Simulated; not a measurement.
**Geometry relaxation, with input and output: MgAl8P8 (part 1 of 2)**

MgAl8P8 (slab, 17 atoms in the cell), computed with DFT PBE, scalar-relativistic, plane waves, PAW, PAW set soft_1, no spin polarisation.

The structure derives from an entry of the Crystallography Open Database. The input holds or restrains some coordinates. Forces given for the steps count only the free coordinates. Figures and captions count atoms from 1; the log counts them from 0 in places.

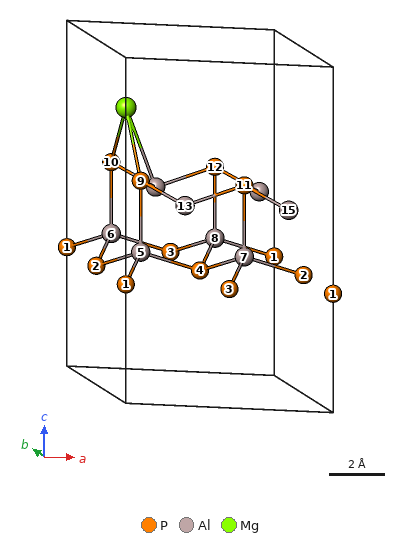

**Figure 1.** The starting structure (ball-and-stick view of the cell of the calculation, with the vacuum cut short, seen slightly off an axis; atoms are numbered from 1 in the order of the input). An atom can appear more than once, as a periodic image.

Input file
```yaml
crystal:
  lattice:
    - [7.7873963424, 0.0, 0.0]
    - [-3.8936981712, 6.7440830618, 0.0]
    - [0.0, 0.0, 18.9407122393]
  atoms:
    - { symbol: P, position: [0.0, 0.0, 0.2111853002] }
    - { symbol: P, position: [0.0, 0.5, 0.2111853002] }
    - { symbol: P, position: [0.5, 0.0, 0.2111853002] }
    - { symbol: P, position: [0.5, 0.5, 0.2111853002] }
    - { symbol: Al, position: [0.1666666667, 0.3333333333, 0.2531477038] }
    - { symbol: Al, position: [0.1666666667, 0.8333333333, 0.2531477038] }
    - { symbol: Al, position: [0.6666666667, 0.3333333333, 0.2531477038] }
    - { symbol: Al, position: [0.6666666667, 0.8333333333, 0.2531477038] }
    - { symbol: P, position: [0.1666666667, 0.3333333333, 0.392842262] }
    - { symbol: P, position: [0.1666666667, 0.8333333333, 0.392842262] }
    - { symbol: P, position: [0.6666666667, 0.3333333333, 0.392842262] }
    - { symbol: P, position: [0.6666666667, 0.8333333333, 0.392842262] }
    - { symbol: Al, position: [0.3333333333, 0.1666666667, 0.3592873239] }
    - { symbol: Al, position: [0.3333333333, 0.6666666667, 0.3592873239] }
    - { symbol: Al, position: [0.8333333333, 0.1666666667, 0.3592873239] }
    - { symbol: Al, position: [0.8333333333, 0.6666666667, 0.3592873239] }
    - { symbol: Mg, position: [0.1666666667, 0.5833333333, 0.5179964067] }
basis:
  ecutwfc: 420
kpoints:
  mp_grid: { grid: [6, 6, 1] }
hamiltonian:
  xc: pbe
  pseudopotentials: { kind: paw, paw: { folder: soft_1 } }
scf:
  occupations: { method: gaussian, width: 0.05 }
output:
  forces: true
  eigenvalues: true
relax:
  adjacent_minimum: "off"
  f_tol: 0.025
  max_steps: 16
  constraints:
    - { sites: [0, 1, 2, 3, 4, 5, 6, 7, 8, 9, 10, 11, 12, 13, 14, 15] }
    - { sites: [16], fix: xy }
efield:
  axis: 3
  dipole_correction: true
  ramp_width: 0.04
```

Machine: 1 thread of Arm Neoverse V1, 24 GiB of memory available, shared host.

Command:
```bash
dft run input.yaml --threads 1 --pin off --max-ram 3072MiB --backend cpu --events-out ev --progress --plain --runs-dir out
```

What the program printed
```
Engine: dft, aarch64-unknown-linux-gnu
Pseudopotentials: kind: paw
Pseudopotential: P, paw, valence charge 5, recommended cutoff 420 eV (normal), [file]
Pseudopotential: Al, paw, valence charge 3, recommended cutoff 420 eV (normal), [file]
Pseudopotential: Mg, paw, valence charge 10, recommended cutoff 420 eV (normal), [file]
Functional definition: PBE
  parameter kappa = 0.804
  parameter beta = 0.06672455060314922
  exchange = pbe_x(kappa = kappa, mu = beta*pi^2/3)
  correlation = pbe_c(beta = beta)
Crystal: 17 atoms, lattice volume = 994.744 Å³
Basis set: ecut = 420 eV, 19305 PW (Γ), exchange–correlation on 108×108×256 points (8 copies of the dense FFT grid, shifted against one another)
Bands: 54, of which v1, the nominal top of the filled ones, is band 37 counted from 1 (36 counted from 0)
Symmetry: 2 space group operations
Space group: Cm (ITA 8), of the structure as read, at distance tolerance 1.0e-4 Å
k-points: 13 of 36 (time reversal used)
Non-local potential: P, projectors of the file, l = 0: 2, l = 1: 2, l = 2: 1
Non-local potential: Al, projectors of the file, l = 0: 2, l = 1: 2, l = 2: 1
Non-local potential: Mg, projectors of the file, l = 0: 3, l = 1: 2, l = 2: 1
PAW form: soft (Blöchl's): semilocal exchange-correlation on the pseudo side does not see the compensation charge
PAW one-centre angular grid: P, 110 points (default); XC on 64 Gauss nodes
PAW one-centre angular grid: Al, 110 points (default); XC on 64 Gauss nodes
PAW one-centre angular grid: Mg, 110 points (default); XC on 64 Gauss nodes
Initial density: superposition of atomic densities (neutral atoms: chi_scale 0, normalization atom)
Initial wavefunctions: pseudopotential atomic-orbital guess
Functional: x = pbe(κ = 0.804, μ = 0.2195149727645171), c = pbe(β = 0.06672455060314922)
SCF iter   1: F=—  HF=-12276.526037 eV  |F-HF|=—  |Δ(HF+E_count)|=         —  Δρ=2.64e-2  dr2=2.84e1  ethr=3.10e-3  p=-0.000 e·Å  D=-1.78e-6 V/Å  ΔV_dip=0.00 eV  dr2_dipole=8.31e0  V_vac-E_F(+/−)=5.68/5.68 eV  ⟨swp⟩=9.6  Hψ=4271  notcnv=0  defer=18
efield: sawtooth ramp at fractional position 0.8446 (placed from the atoms, in the widest stretch of the axis that holds none; the zero of the levels goes with the place), width 0.0400; the density the first Hamiltonian is built on has a dipole p = -0.000 e·Å; the dipole correction subtracts the counter field D = -1.78e-6 V/Å, which shifts the + side's vacuum level by +0.00 eV against the − side's; the planar-averaged density in the ramp window peaks in size at 1.3e-6 e/Å³
preconditioner: auto → LDOS  [metal: Δε(μ)=0.033 eV  Ē_g=8.091 eV  σ=0.050 eV  W_gap=0.36  n_scr=94 (ndim 8)  ℏωp=9.6 eV  f_vac=0.534  D(μ)=6.47/eV (n_scr^D=24)  β→1.0]
SCF iter   2: F=—  HF=-12277.557064 eV  |F-HF|=—  |Δ(HF+E_count)|=    1.03e0  Δρ=1.95e-2  dr2=4.83e1  ethr=3.10e-3  p=1.800 e·Å  D=3.27e-1 V/Å  ΔV_dip=-6.20 eV  dr2_dipole=2.39e1  V_vac-E_F(+/−)=-0.08/6.12 eV  ⟨swp⟩=14.8  Hψ=4373  notcnv=0  defer=145
SCF iter   3: F=—  HF=-12271.551565 eV  |F-HF|=—  |Δ(HF+E_count)|=    6.01e0  Δρ=5.85e-3  dr2=1.60e0  ethr=3.10e-3  p=0.756 e·Å  D=1.38e-1 V/Å  ΔV_dip=-2.61 eV  dr2_dipole=5.49e-1  V_vac-E_F(+/−)=3.42/6.01 eV  ⟨swp⟩=11.7  Hψ=3354  notcnv=0  defer=137
SCF iter   4: F=—  HF=-12271.398049 eV  |F-HF|=—  |Δ(HF+E_count)|=   1.54e-1  Δρ=3.36e-3  dr2=7.69e-1  ethr=2.16e-3  p=0.560 e·Å  D=1.02e-1 V/Å  ΔV_dip=-1.93 eV  dr2_dipole=1.38e-1  V_vac-E_F(+/−)=3.66/5.59 eV  ⟨swp⟩=4.8  Hψ=1217  notcnv=0  defer=155
SCF iter   5: F=—  HF=-12271.266753 eV  |F-HF|=—  |Δ(HF+E_count)|=   1.31e-1  Δρ=1.24e-3  dr2=7.62e-2  ethr=1.04e-3  p=0.505 e·Å  D=9.19e-2 V/Å  ΔV_dip=-1.74 eV  dr2_dipole=1.88e-3  V_vac-E_F(+/−)=3.78/5.51 eV  ⟨swp⟩=3.8  Hψ=1052  notcnv=0  defer=156
SCF iter   6: F=—  HF=-12271.259943 eV  |F-HF|=—  |Δ(HF+E_count)|=   6.81e-3  Δρ=4.33e-4  dr2=6.14e-3  ethr=1.03e-4  p=0.457 e·Å  D=8.32e-2 V/Å  ΔV_dip=-1.58 eV  dr2_dipole=5.56e-5  V_vac-E_F(+/−)=3.92/5.50 eV  ⟨swp⟩=3.8  Hψ=1311  notcnv=0  defer=153
SCF iter   7: F=—  HF=-12271.261275 eV  |F-HF|=—  |Δ(HF+E_count)|=   1.33e-3  Δρ=1.92e-4  dr2=1.35e-3  ethr=8.30e-6  p=0.436 e·Å  D=7.93e-2 V/Å  ΔV_dip=-1.50 eV  dr2_dipole=3.32e-4  V_vac-E_F(+/−)=4.00/5.50 eV  ⟨swp⟩=2.0  Hψ=982  notcnv=0  defer=153
SCF iter   8: F=—  HF=-12271.261630 eV  |F-HF|=—  |Δ(HF+E_count)|=   3.55e-4  Δρ=1.08e-4  dr2=6.31e-4  ethr=1.83e-6  p=0.420 e·Å  D=7.65e-2 V/Å  ΔV_dip=-1.45 eV  dr2_dipole=4.25e-5  V_vac-E_F(+/−)=4.04/5.49 eV  ⟨swp⟩=2.0  Hψ=862  notcnv=0  defer=153
SCF iter   9: F=—  HF=-12271.261718 eV  |F-HF|=—  |Δ(HF+E_count)|=   8.76e-5  Δρ=3.45e-5  dr2=4.98e-5  ethr=8.53e-7  p=0.415 e·Å  D=7.56e-2 V/Å  ΔV_dip=-1.43 eV  dr2_dipole=2.90e-6  V_vac-E_F(+/−)=4.06/5.49 eV  ⟨swp⟩=2.0  Hψ=641  notcnv=0  defer=153
SCF iter  10: F=-12271.261723 eV  HF=-12271.261727 eV  |F-HF|=4.12e-6  |Δ(HF+E_count)|=   9.00e-6  Δρ=1.64e-5  dr2=1.19e-5  ethr=2.11e-8  p=0.411 e·Å  D=7.48e-2 V/Å  ΔV_dip=-1.42 eV  dr2_dipole=1.06e-7  V_vac-E_F(+/−)=4.07/5.49 eV  ⟨swp⟩=25.2  Hψ=6504  notcnv=0
SCF 1 converged in 10 iterations: F = -12271.261723 eV  dr2 = 1.19e-5
  greatest PAW one-centre occupation: 1.000 electrons in one spin orbital (limit 2), on the Mg atom at site 16 (counted from 0), in its partial waves of l = 0
relax step   1: F+E_penalty+E_count = -12271.26172260 eV  Δ(F+E_penalty+E_count) = +0.000e0 eV  max|allowed force component| = 1.722e-2 eV/Å  Δτ_max = 0.0000 Å  (10 SCF iters, dr2 threshold 1.56e-5 eV, accepted)
Initial density: handed on by an earlier stage of this run
Initial wavefunctions: those handed on with the density
iter 1 solved again at ethr=1.58e-8 eV; its pass at ethr=3.10e-3 eV (dr2=1.17e-5 eV) is discarded
SCF iter   1: F=—  HF=-12271.261938 eV  |F-HF|=—  |Δ(HF+E_count)|=         —  Δρ=1.63e-5  dr2=1.18e-5  ethr=1.58e-8  p=0.411 e·Å  D=7.48e-2 V/Å  ΔV_dip=-1.42 eV  dr2_dipole=1.11e-7  V_vac-E_F(+/−)=4.07/5.49 eV  ⟨swp⟩=1.0  Hψ=1742  notcnv=0
efield: sawtooth ramp at fractional position 0.8446 (handed on by an earlier solve), width 0.0400; the density the first Hamiltonian is built on has a dipole p = 0.411 e·Å; the dipole correction subtracts the counter field D = 7.48e-2 V/Å, which shifts the + side's vacuum level by -1.42 eV against the − side's; the planar-averaged density in the ramp window peaks in size at 3.8e-6 e/Å³
preconditioner: auto → LDOS  [insulator: Δε(μ)=0.117 eV  Ē_g=7.543 eV  σ=0.050 eV  W_gap=0.73  n_scr=94 (ndim 8)  ℏωp=9.6 eV  f_vac=0.552  D(μ)=5.44/eV (n_scr^D=22)  ε∞_Penn≈2.6  β→1.0]
SCF iter   2: F=—  HF=-12271.261730 eV  |F-HF|=—  |Δ(HF+E_count)|=   2.08e-4  Δρ=1.26e-5  dr2=7.99e-6  ethr=1.58e-8  p=0.411 e·Å  D=7.47e-2 V/Å  ΔV_dip=-1.42 eV  dr2_dipole=5.49e-7  V_vac-E_F(+/−)=4.07/5.49 eV  ⟨swp⟩=2.0  Hψ=843  notcnv=0
SCF iter   3: F=—  HF=-12271.261729 eV  |F-HF|=—  |Δ(HF+E_count)|=   5.43e-7  Δρ=8.87e-6  dr2=4.25e-6  ethr=1.08e-8  p=0.411 e·Å  D=7.47e-2 V/Å  ΔV_dip=-1.42 eV  dr2_dipole=4.98e-8  V_vac-E_F(+/−)=4.07/5.49 eV  ⟨swp⟩=2.0  Hψ=881  notcnv=0
SCF iter   4: F=—  HF=-12271.261729 eV  |F-HF|=—  |Δ(HF+E_count)|=   3.85e-7  Δρ=4.36e-6  dr2=1.11e-6  ethr=5.74e-9  p=0.411 e·Å  D=7.47e-2 V/Å  ΔV_dip=-1.41 eV  dr2_dipole=7.56e-8  V_vac-E_F(+/−)=4.08/5.49 eV  ⟨swp⟩=2.1  Hψ=796  notcnv=0
SCF iter   5: F=—  HF=-12271.261729 eV  |F-HF|=—  |Δ(HF+E_count)|=   4.66e-8  Δρ=1.38e-6  dr2=1.28e-7  ethr=1.50e-9  p=0.410 e·Å  D=7.46e-2 V/Å  ΔV_dip=-1.41 eV  dr2_dipole=3.72e-8  V_vac-E_F(+/−)=4.08/5.49 eV  ⟨swp⟩=2.9  Hψ=881  notcnv=0
SCF iter   6: F=-12271.261729 eV  HF=-12271.261729 eV  |F-HF|=2.03e-8  |Δ(HF+E_count)|=   7.46e-9  Δρ=5.96e-7  dr2=2.44e-8  ethr=1.35e-10  p=0.410 e·Å  D=7.46e-2 V/Å  ΔV_dip=-1.41 eV  dr2_dipole=3.81e-9  V_vac-E_F(+/−)=4.08/5.49 eV  ⟨swp⟩=10.5  Hψ=3061  notcnv=0
SCF 2 converged in 6 iterations: F = -12271.261729 eV  dr2 = 2.44e-8
relax step   2: F+E_penalty+E_count = -12271.26172860 eV  Δ(F+E_penalty+E_count) = -6.001e-6 eV  max|allowed force component| = 1.778e-2 eV/Å  Δτ_max = 0.0000 Å  (6 SCF iters, accepted)
```

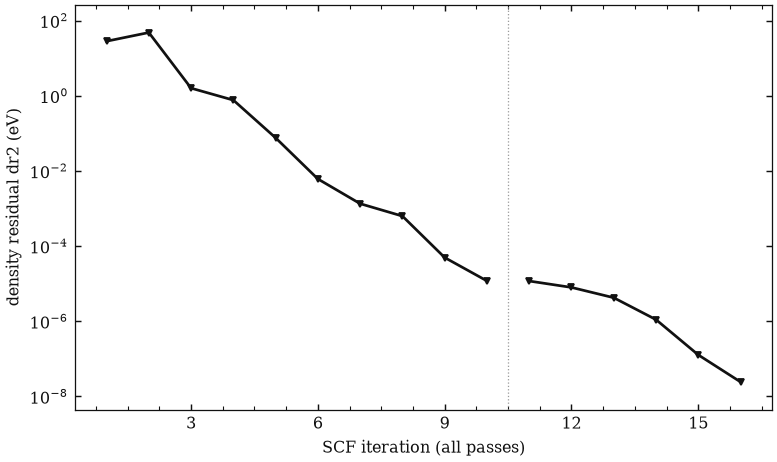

**Figure 2.** Convergence of the self-consistent field: density residual dr2 against the SCF iteration. The dotted lines part the SCF passes of the relaxation: geometry steps, rejected trials and re-solves on a re-selected basis. The passes take 10 and 6 iterations.

```
SCF converged after 6 iterations
Free energy (F): -12271.261729 eV
Harris-Foulkes:  -12271.261729 eV  (|F-HF|=2.03e-8)
Internal energy: -12271.254938 eV  (E = F + TS)
E sigma→0 (E₀):  -12271.258333 eV
Entropy (-TS):   -0.006790 eV (-0.399 meV/atom)
Fermi energy:    -0.947481 eV
Dipole field:    D = 0.074672 V/Å  (p = 0.410495 e·Å, saw-weighted, corrected)
Work function:   Φ+ = 4.0763 eV   Φ− = 5.4906 eV
Levels:          The Fermi level and band energies are counted from a zero that moves with the ramp; work functions are not
--- Per-component energies (eV) ---
  E_band       = -813.267934
  E_kinetic    = 786.918649
  E_local      = -14762.687823  (includes V_loc(G=0)·N_el)
  E_nonlocal   = 537.438625
  E_hartree    = 6750.782286
  E_xc         = -901.641752
  E_vxc        = -742.491494  (∫ρ·V_xc dr)
  E_paw        = -8524.042247  (= ΣΔE_a)
  E_vpaw       = -137.380625  (= ΣTr[D̂ρ^β])
  E_aug_tail   = -0.000178  (compensation charges beyond the density's cutoff)
  E_efield     = 0.015326  (sawtooth field / dipole correction)
  E_vefield    = 3.382621  (∫n·V_field dr)
  E_ewald      = 3841.962176
  E_smearing   = -0.006790  (= −TS)
  E_closure    = -0.000000  (closes the sum)
  Σ components = -12271.261729   (vs F -12271.261729, Δ=0.00e0)
```

The PBE relaxation behind this (17 atoms in its input) took 2.7 min of wall time on one thread of Arm Neoverse V1. The machine was shared, and the program was a development build.
